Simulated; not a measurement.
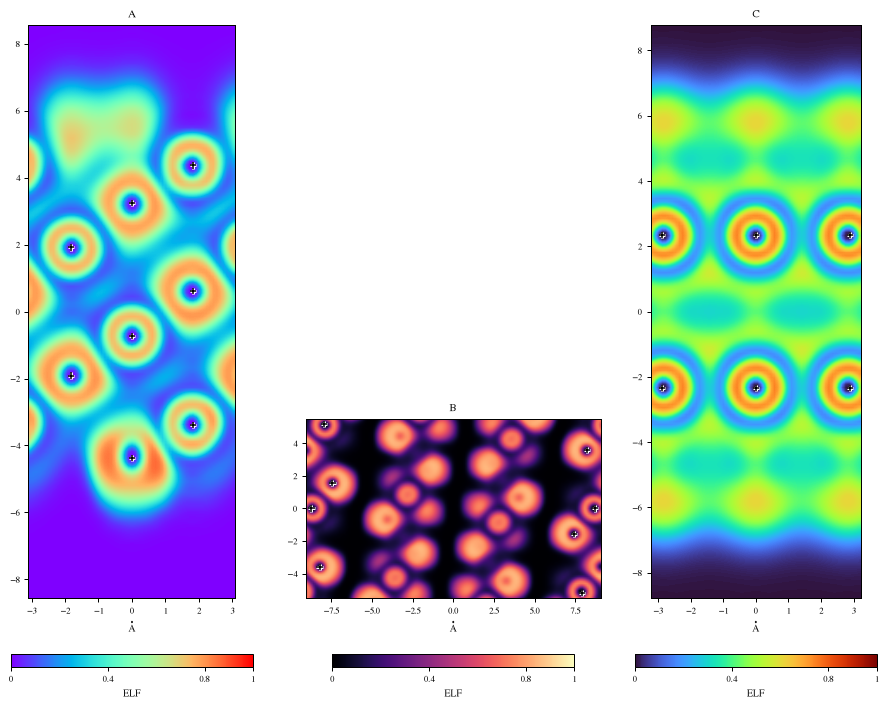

The electron localisation function of 3 systems, each on a plane through atoms (crosses mark nuclei in the plane).

Computed with DFT PBE, scalar-relativistic, plane waves, PAW.

System 1: TaC (slab), the (110) plane of the calculation cell, a cut from vacuum to vacuum. 

```yaml
crystal:
  lattice:
    - [3.16449, 0.00000, 0.00000]
    - [-1.58224, 2.74052, 0.00000]
    - [0.00000, 0.00000, 24.04327]
  atoms:
    - { symbol: C, position: [0.33333, 0.66667, 0.31997] }
    - { symbol: Ta, position: [0.66667, 0.33333, 0.36013] }
    - { symbol: C, position: [0.00000, 0.00000, 0.42197] }
    - { symbol: Ta, position: [0.33333, 0.66667, 0.47098] }
    - { symbol: C, position: [0.66667, 0.33333, 0.52673] }
    - { symbol: Ta, position: [0.00000, 0.00000, 0.58117] }
    - { symbol: C, position: [0.33333, 0.66667, 0.63599] }
    - { symbol: Ta, position: [0.66667, 0.33333, 0.68306] }
```

System 2: Ta (slab), the (010) plane of the calculation cell, a cut from vacuum to vacuum. Computed without spin polarisation.

```
Ta
1.0
     2.87439    0.00000    0.00000
    -0.95813    2.71000    0.00000
     0.00000    0.00000   24.38770
Ta
5
Direct
  0.50000 0.50000 0.31203
  0.00000 0.00000 0.40400
  0.50000 0.50000 0.50000
  0.00000 0.00000 0.59600
  0.50000 0.50000 0.68797
```

System 3: WN₂, the (111) plane of the conventional cell. Space group R-3m.

```
CELL_PARAMETERS angstrom
3.01780 0.00000 0.00000
-1.50890 2.61349 0.00000
0.00000 0.00000 17.15316
ATOMIC_POSITIONS crystal
W 0.00000 0.00000 0.00000
W 0.66667 0.33333 0.33333
W 0.33333 0.66667 0.66667
N 0.00000 0.00000 0.27272
N 0.66667 0.33333 0.60605
N 0.33333 0.66667 0.93939
N 0.66667 0.33333 0.06061
N 0.33333 0.66667 0.39395
N 0.00000 0.00000 0.72728
```

**Match each panel to its system.**

Panel A is system 1, TaC: the plane holds C and Ta. Ta–C (2.07 Å): the ELF peaks at about 0.80 in the valence shell of C, 0.6 Å from its nucleus, and is about 0.35 at the midpoint. Panel B is system 3, WN₂: the plane holds W and N. W–N (2.03 Å): the ELF peaks at about 0.80 in the valence shell of N, 0.6 Å from its nucleus, and drops to about 0.25 between the two atoms. Panel C is system 2, Ta: the plane holds Ta. Ta–Ta (2.87 Å): the ELF is about 0.30 at the midpoint; no shared electron pair shows on this line.

Wall time of the runs: PBE single point (8 atoms), 47 s on 2 threads of Arm Neoverse V1; PBE cell relaxation (3 atoms), 50 s on 4 threads of Arm Neoverse V1; PBE relaxation (5 atoms), 53 s on 2 threads of Intel Xeon Platinum 8559C (Emerald Rapids). Launch command of the longest: `dft run input.yaml --threads 2 --pin off --max-ram 4096MiB --backend cpu --events-out ev --progress --plain --runs-dir out`. Each time covers all that its run computed. The hosts were shared with other jobs. The program was a development build.
